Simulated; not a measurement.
System: InGa₃N₄, space group P3m1 (No. 156).

Starting cell:
```
CELL_PARAMETERS angstrom
3.26399 0.00000 0.00000
-1.63199 2.82670 0.00000
0.00000 0.00000 10.71344
ATOMIC_POSITIONS crystal
In 0.00000 0.00000 0.99786
Ga 0.66667 0.33333 0.25936
Ga 0.66667 0.33333 0.73802
Ga 0.00000 0.00000 0.49855
N 0.66667 0.33333 0.07984
N 0.66667 0.33333 0.55610
N 0.00000 0.00000 0.31671
N 0.00000 0.00000 0.79536
```

Method: homogeneous strain of a crystal along one Voigt pattern with engineering shear, fractional coordinates fixed, by plane-wave density functional theory with PAW datasets, free energies less that of the undisturbed cell; scalar-relativistic. Level: PBEsol, no spin polarisation.

- wave cutoff: 420 eV
- k mesh: 12×12×4
- occupations: Gaussian
- smearing width: 0.05 eV
- k shift: (0, 0, 0) (mesh steps)
- start: relaxed
- strain pattern: (0, 0, 0, 0, 0, 1) (xx yy zz yz xz xy with engineering shear)

The points at strain −0.075, −0.025, 0.05 and 0.1 follow from computed ones by symmetry.

What does the calculation give for the energy change against strain? The strain takes the values −0.1000, −0.0750, −0.0500, −0.0250, 0.0000, 0.0125, 0.0250, 0.0375, 0.0500, 0.0625, 0.0750, 0.0875, 0.1000.

The energy rises on both sides of the starting structure, which is therefore the lowest of these points. The energy change is 50.73 meV/atom at strain −0.1000 and 50.73 meV/atom at 0.1000; the lowest computed point is at strain 0.0000 (0.00 meV/atom), in a single well. The slope of stress against strain at the start, which at zero pressure is the clamped-ion constant C66, is 131 GPa. The tensile stress at start is 0 GPa.

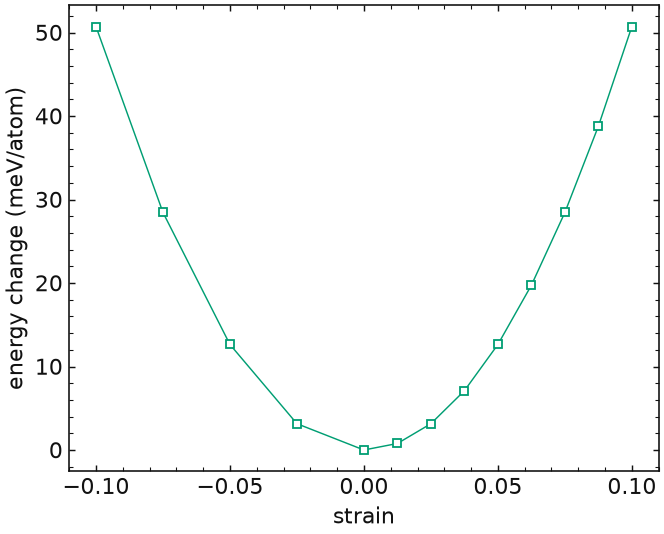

Timing: 9 of the runs behind this (PBEsol single point; inputs of 8 atoms) took 19 to 22 s of wall time each (median 20 s), on 2 threads of AMD EPYC 9R45 (Zen 5) or Arm Neoverse V1. Launch command: `dft run input.yaml --threads 2 --pin off --max-ram 5120MiB --backend cpu --events-out ev --progress --plain --runs-dir out`. The hosts were shared, so the times are rough. The program was a development build.
